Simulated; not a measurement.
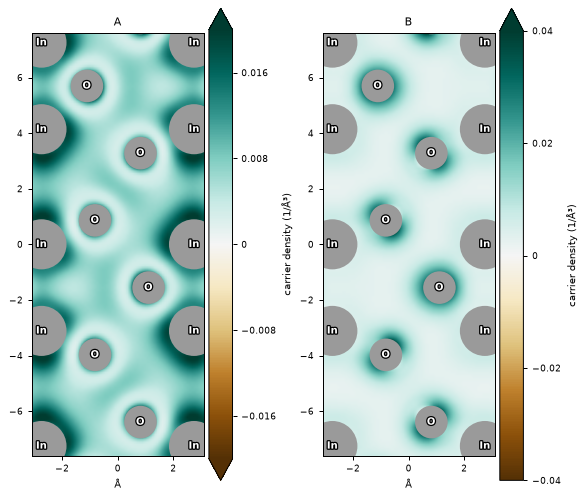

In$_{2}$O$_{3}$, doped once with holes and once with electrons (0.5 e in the calculation's cell of 10 atoms, uniform background, atoms fixed). Each panel shows the carrier's density (positive where it sits) on the (100) plane of the conventional cell; grey discs cover the cores. Cores are masked to 0.9 Å (In) and 0.6 Å (O).

Space group R-3c; the calculation finds a residual pressure of about 2 GPa at this fixed cell. This isn't the usual form at ambient conditions.

Computed with DFT r2SCAN, scalar-relativistic, plane waves, PAW.

### Tell the hole from the electron.

A is the electron: outside the cores it is densest 1.0 Å from an indium nucleus; it divides as O about 60 % and In about 40 %. B is the hole: outside the cores it is densest at the edge of the masked core of O; it divides as O about 75 % and In about 25 %. Shares are sums over atomic cells sized by the Bader volumes, which fill 40 % (In) and 60 % (O) of the cell, so only an excess over these marks a preference; they are shares of the net change, screening included, and the band-edge orbitals themselves can be more concentrated.

Run times: 40 s (electron) and 38 s (hole), on 2 threads of Intel(R) Xeon(R) 6975P-C (Granite Rapids) (shared host).
